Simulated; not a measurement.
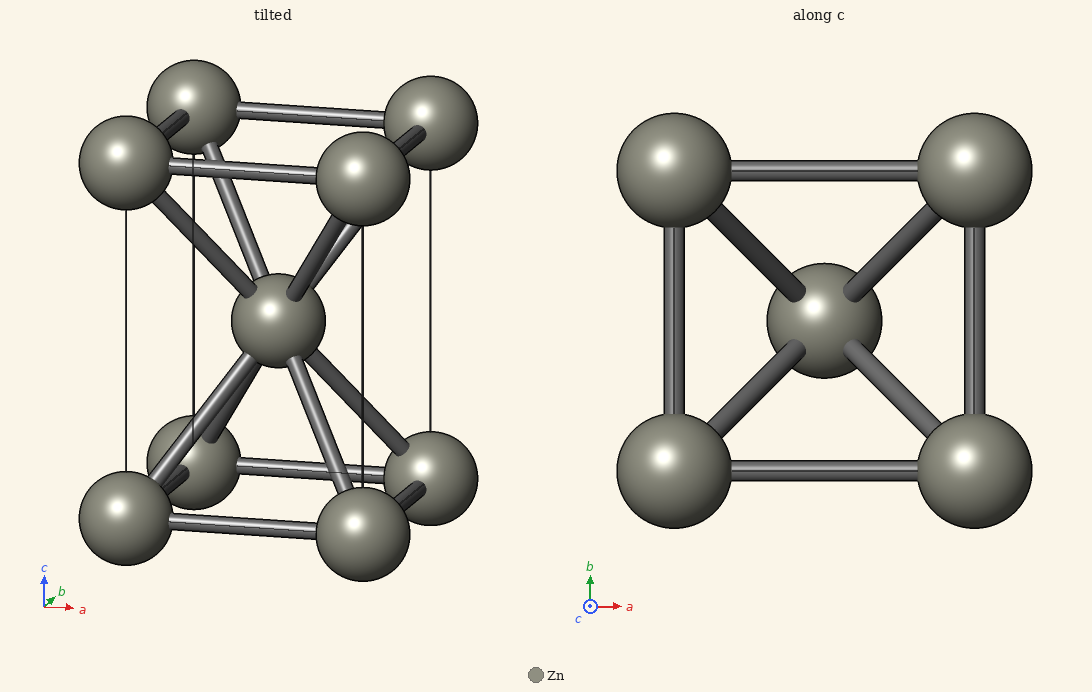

The structure above is drawn in ball-and-stick style and viewed slightly off an axis and along the c axis. The parallelepiped is the conventional unit cell.

Zn, space group I4/mmm (No. 139), a = 2.78 Å, b = 2.78 Å, c = 4.13 Å, α = 90.00°, β = 90.00°, γ = 90.00°.

Computational set-up: DFT PBE, scalar-relativistic, plane waves, PAW, plane-wave cutoff 420 eV, k-points about 0.14 Å⁻¹ apart, Gaussian smearing of 0.15 eV, no spin polarisation.

### Does it come out as a metal, or with a gap?

No gap: in this calculation bands cross the Fermi level.

### Give the pressure and its sign.

The computed pressure is -2.9 GPa (stretched: it would shrink). The stress isn't hydrostatic: its largest component is 5.0 GPa in size.

The initial geometry was a structure listed in the Materials Project. The cell was then strained or its atoms displaced on purpose. It went into a calculation with the program.

The PBE single point behind this took 6.8 s (wall time) on one thread (processor not recorded). The program was a development build.
